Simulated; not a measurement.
AgB$_{2}$: several calculations on one system

**1. Vibrations**

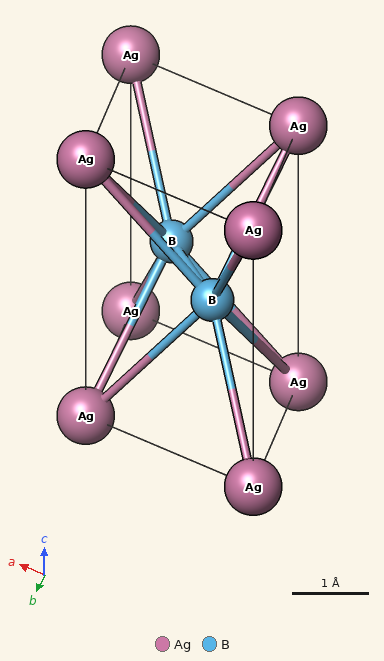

Normal modes of crystalline AgB$_{2}$ relaxed at 5 GPa, at the zone centre. The picture is a ball-and-stick view of the cell of the calculation, seen from a free direction.

The calculation used DFT PBEsol, scalar-relativistic, plane waves, PAW.

The input:
```yaml
crystal:
  lattice:
    - [2.9861814906, 0.0, 0.0]
    - [-1.4930907453, 2.5861090311, 0.0]
    - [0.0, 0.0, 3.8863451273]
  atoms:
    - { symbol: Ag, position: [0.0, 0.0, 0.0] }
    - { symbol: B, position: [0.3333333333, 0.6666666667, 0.5] }
    - { symbol: B, position: [0.6666666667, 0.3333333333, 0.5] }
basis:
  ecutwfc: 420
kpoints:
  mp_grid: { grid: [18, 18, 10] }
hamiltonian:
  xc: pbesol
scf:
  occupations: { method: fermi_dirac, width: 0.15 }
output:
  eigenvalues: true
phonons:
  method: dfpt
  eigenvectors: true
```

Command:
```bash
dft run input.yaml --threads 1 --pin off --max-ram 3072MiB --backend cpu --events-out ev --progress --plain --runs-dir out
```

The frequencies depend somewhat on the k-mesh and the smearing.

Question: Which optical modes does it have, at what frequencies, and is it stable there?

Answer: The calculation's cell holds 3 atoms, so there are 6 optical modes, in 4 levels. The optical modes span E₁u + A₂u + B₁g + E₂g. No level is unstable.

```tsv
level	symmetry	frequency (cm⁻¹)	activity
1	E₁u	30	infrared-active
2	A₂u	334	infrared-active
3	B₁g	530	silent
4	E₂g	594	Raman-active
```

In this calculation the crystal has no gap, so free carriers would screen its infrared response.

The modes drawn as arrows (one member of each degenerate set):

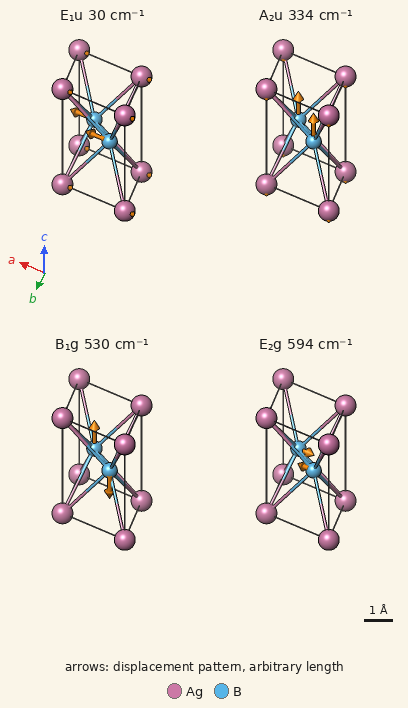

**2. Vibrations**

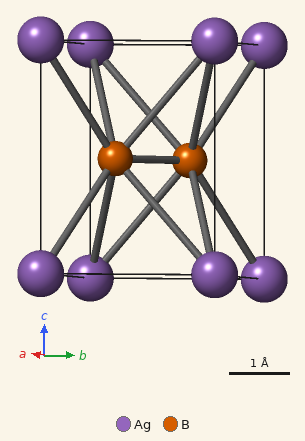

Lattice vibrations of crystalline AgB$_{2}$ at 0.98 times its rest volume, space group P6/mmm (No. 191), at the zone centre. Style: ball-and-stick. Shown: the cell of the calculation, from a free direction.

Theory: DFT PBEsol, scalar-relativistic, plane waves, PAW. Set-up: plane-wave cutoff 420 eV; k-point mesh 18 × 18 × 10; occupations fermi dirac; smearing width 0.15 eV; no spin polarisation.

The frequencies depend somewhat on the k-mesh and the smearing.

**Give the spectrum at this point.**

The calculation's cell holds 3 atoms, so there are 6 optical modes, in 4 levels. The optical modes span E₁u + A₂u + B₁g + E₂g. No level is unstable.

| level | symmetry | frequency (cm⁻¹) | activity |
| --- | --- | --- | --- |
| 1 | E₁u | 18 | infrared-active |
| 2 | A₂u | 326 | infrared-active |
| 3 | B₁g | 529 | silent |
| 4 | E₂g | 586 | Raman-active |

In this calculation the crystal has no gap, so free carriers would screen its infrared response.

The modes drawn as arrows (one member of each degenerate set):

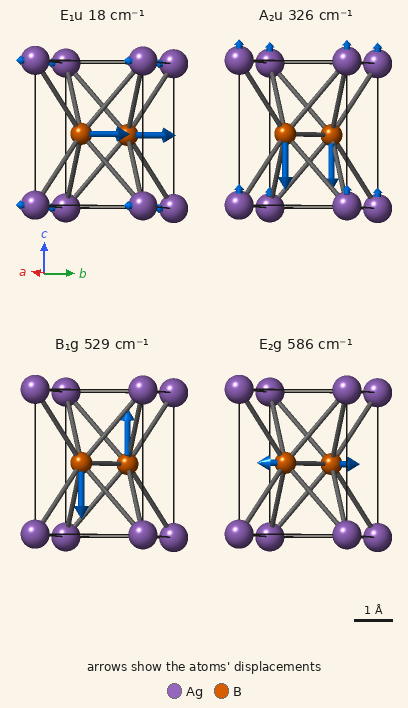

**3. Softest mode**

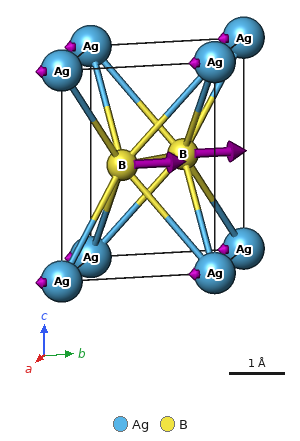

The lowest optical mode of solid AgB2, space group P6/mmm (No. 191), at the zone centre. Displacements are drawn as purple arrows; their common scale and sign are arbitrary. Style: ball-and-stick. Shown: the cell of the calculation, slightly off an axis.

Theory: DFT PBEsol, scalar-relativistic, plane waves, PAW.

Input file:
```yaml
crystal:
  lattice:
    - [3.0069147592, 0.0, 0.0]
    - [-1.5034573796, 2.6040645685, 0.0]
    - [0.0, 0.0, 3.9476821422]
  atoms:
    - { symbol: Ag, position: [0.0, 0.0, 0.0] }
    - { symbol: B, position: [0.3333333333, 0.6666666667, 0.5] }
    - { symbol: B, position: [0.6666666667, 0.3333333333, 0.5] }
basis:
  ecutwfc: 420
kpoints:
  mp_grid: { grid: [18, 18, 10] }
hamiltonian:
  xc: pbesol
scf:
  occupations: { method: fermi_dirac, width: 0.15 }
output:
  eigenvalues: true
phonons:
  method: dfpt
  eigenvectors: true
```

Launched with:
```bash
dft run input.yaml --threads 1 --pin off --max-ram 3072MiB --backend cpu --events-out ev --progress --plain --runs-dir out
```

The frequencies depend somewhat on the k-mesh and the smearing.

Q: Is the structure stable against all modes at this point?

A: No. This is the E₁u mode (doubly degenerate; one member of the set is drawn) at 0.87i THz, the lowest optical level, infrared-active by symmetry. The B sublattice moves against the Ag sublattice, along b; the kinetic energy is shared as B 83 %, Ag 17 %. In this calculation the crystal has no gap, so free carriers would screen its infrared response. The frequency is imaginary, so the structure is unstable against this distortion. Freezing in the drawn pattern lowers the space group from P6/mmm to Amm2 (No. 38).

**4. Softest mode**

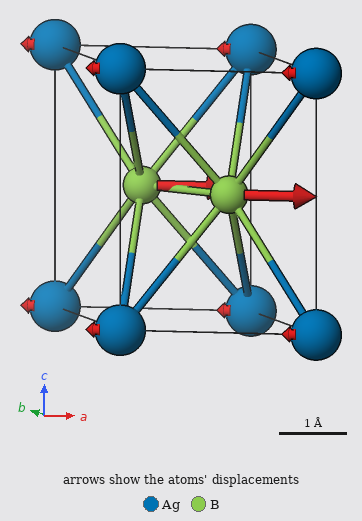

The lowest optical mode of a crystal of AgB$_{2}$ at 1.02 times its rest volume, space group P6/mmm (No. 191), at the zone centre. Displacements are drawn as red arrows; their common scale and sign are arbitrary. A ball-and-stick model of the cell of the calculation, seen slightly off an axis.

Level of theory: DFT PBEsol, scalar-relativistic, plane waves, PAW. (plane-wave cutoff 420 eV; k-point mesh 18 × 18 × 10; occupations fermi dirac; smearing width 0.15 eV; no spin polarisation)

The frequencies depend somewhat on the k-mesh and the smearing.

> Is the structure stable against all modes at this point?

No. This is the E₁u mode (doubly degenerate; one member of the set is drawn) at 43i cm⁻¹, the lowest optical level, infrared-active by symmetry. The B sublattice moves against the Ag sublattice, along a; the kinetic energy is shared as B 83 %, Ag 17 %. In this calculation the crystal has no gap, so free carriers would screen its infrared response. The frequency is imaginary, so the structure is unstable against this distortion. Freezing in the drawn pattern lowers the space group from P6/mmm to Amm2 (No. 38).

Time and hardware: 4 timed runs behind this (PBEsol phonon) took 2.1 to 2.4 min of wall time each, on one thread of Arm Neoverse V1. The hosts were shared with other jobs. The program was a development build.
